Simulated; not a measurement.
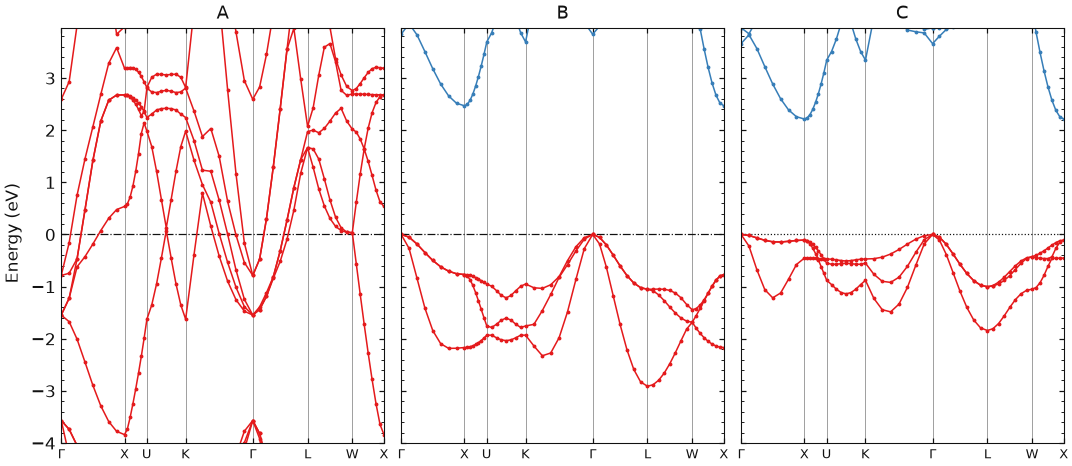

Band structures of three compounds with space group Fm-3m and 2 atoms in the cell that differ in one element, each in its own cell. Zero is the valence-band top, or the Fermi level for a metal. Computed with an electronic-structure code: DFT with PBE, PAW plane waves, no spin polarisation.

### Which panel is which compound? They are CaS, ZrS and BaS.

A is ZrS; B is CaS; C is BaS. Gaps along the path: CaS 2.47 eV (indirect), at 24.3 Å³ per atom; ZrS no gap (a metal), at 16.6 Å³ per atom; BaS 2.21 eV (indirect), at 32.8 Å³ per atom.

CaS and ZrS: the structure was built from a prototype or by substitution, so it need not be a known phase.

Time and hardware: 3 timed runs behind this (inputs of 2 atoms) took 9.8 to 13 s of wall time each, on one thread (processor not recorded). The program was a development build.
